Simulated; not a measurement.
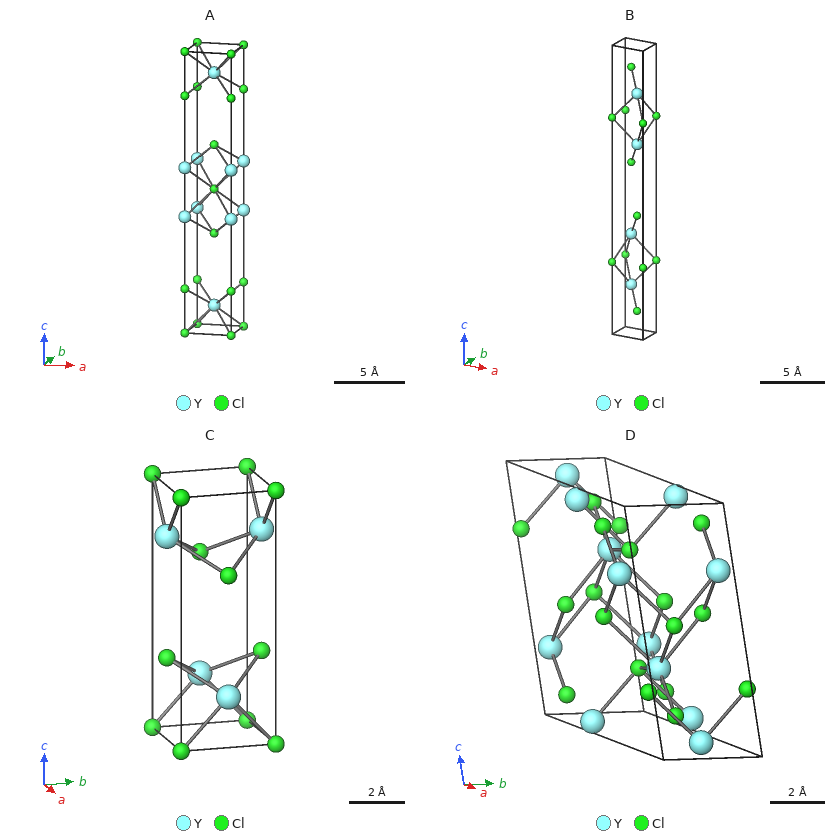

Four structures of Y₂Cl₃, each relaxed to rest (conventional cells in solid outline, small ones repeated, each panel with its own scale). Method: DFT PBE, scalar-relativistic, plane waves, PAW, without spin polarisation.

### Name the structure in each panel.

A: 10 atoms a cell on a body-centred tetragonal lattice, I4/mmm; B: 10 atoms a cell on a primitive hexagonal lattice, P6_3/mmc; C: 5 atoms a cell on a primitive tetragonal lattice, P-4m2; D: 20 atoms a cell on a base-centred monoclinic lattice, C2/m.

### Which of these is lowest in energy, and how far above it do the others lie?

D, then B (+232 meV/atom), C (+340 meV/atom) and A (+357 meV/atom), energies at zero smearing.

### Collect the results in a table.

| panel | structure | E − E(lowest) (meV/atom) | volume (Å³/atom) | gap (eV) |
| --- | --- | --- | --- | --- |
| D | C2/m | 0 | 27.7 | 0.79 |
| B | P6_3/mmc | 232 | 25.6 | metal |
| C | P-4m2 | 340 | 25.9 | metal |
| A | I4/mmm | 357 | 24.5 | metal |

Some of these may be structure types tried for this composition rather than known phases, and the most stable form need not be among them. Gaps are taken on the k-mesh, the band path or extra points of each run.

Wall time of the runs: PBE cell relaxation (3 runs, 5 to 10 atoms), 91 s to 6 min each on 1 to 4 threads; PBE single point (10 atoms), 2.3 min on one thread. They ran on Arm Neoverse V2 or Intel Xeon Platinum 8488C (Sapphire Rapids). The times give a sense of scale, and aren't a controlled comparison. The hosts were shared, and the program was a development build.
